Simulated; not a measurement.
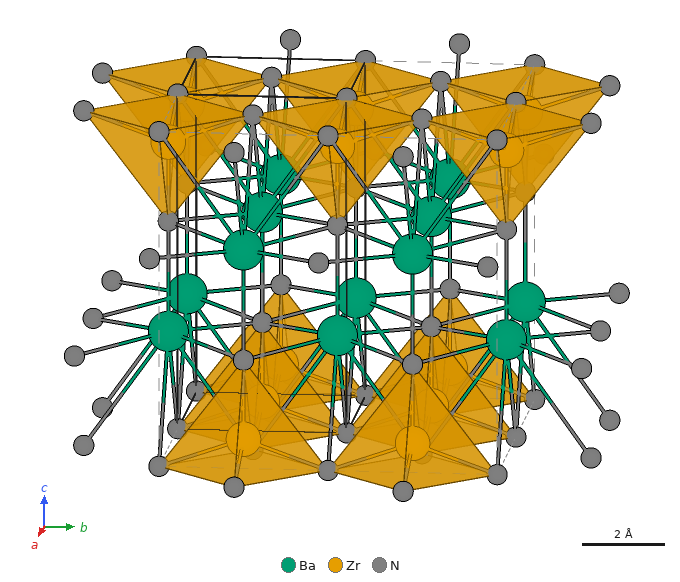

A polyhedral rendering, viewed from a general direction. The conventional unit cell (solid box) is repeated to 2×2×1 cells. A few atoms beyond the faces are included.

The composition is BaZrN2.

**What are the neighbours of Ba?**

Nine N at about 2.8 to 3.6 Å. Some metal-metal contacts may not be counted.

**Which atoms are bonded to Zr?**

Each Zr has five N at about 2.0 to 2.2 Å. Some metal-metal contacts may not be counted.

**What kind of network do the bonds form?**

With all bonds counted the structure is a three-dimensional framework. Leaving out the bonds to Ba, what remains is ZrN2 layers parallel to (001).

It derives from a structure listed in the Materials Project. Earlier steps of the study may have refined or changed the cell and positions. It was run through an electronic-structure code as a DFT input.

Timing: the PBE single point behind this (16 atoms in its input) needed 5.9 s on 4 threads (processor not recorded). The command was `dft run input.yaml --threads 4 --pin off --max-ram 5120MiB --backend cpu --events-out ev --progress --plain --runs-dir out`. The program was a development build.
